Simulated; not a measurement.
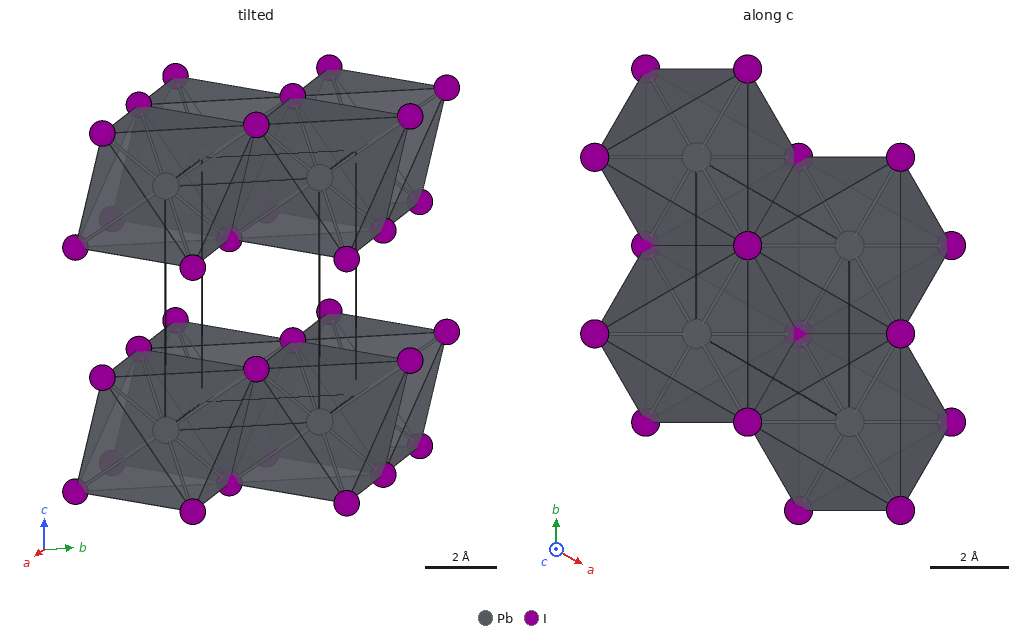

View slightly off an axis and along the c axis, drawn as a polyhedral model. The edges of the conventional unit cell are marked. Some neighbours outside the box are added.

PbI₂, space group P-3m1 (No. 164), a = 4.56 Å, b = 4.56 Å, c = 7.05 Å, α = 90.00°, β = 90.00°, γ = 120.00°.

Setup: DFT, PBE, plane waves, PAW; an energy cutoff of 420 eV, k-grid 6×6×4, no spin polarisation.

> What is the electronic character?

A semiconductor at this level, with a gap of 2.23 eV, direct.

> What is the optical dielectric constant?

ε∞ averages 6.1.

Provenance: a structure listed in the Materials Project. Earlier steps of the study may have refined or changed the cell and positions. The program was used for an electronic-structure calculation on it.

The run behind this (3 atoms in its input) took 75 s (wall time) on 2 threads of AMD EPYC 7R13 (Zen 3), with a peak memory of 1.2 GiB. The host was shared, so the time is rough. The program was a development build.
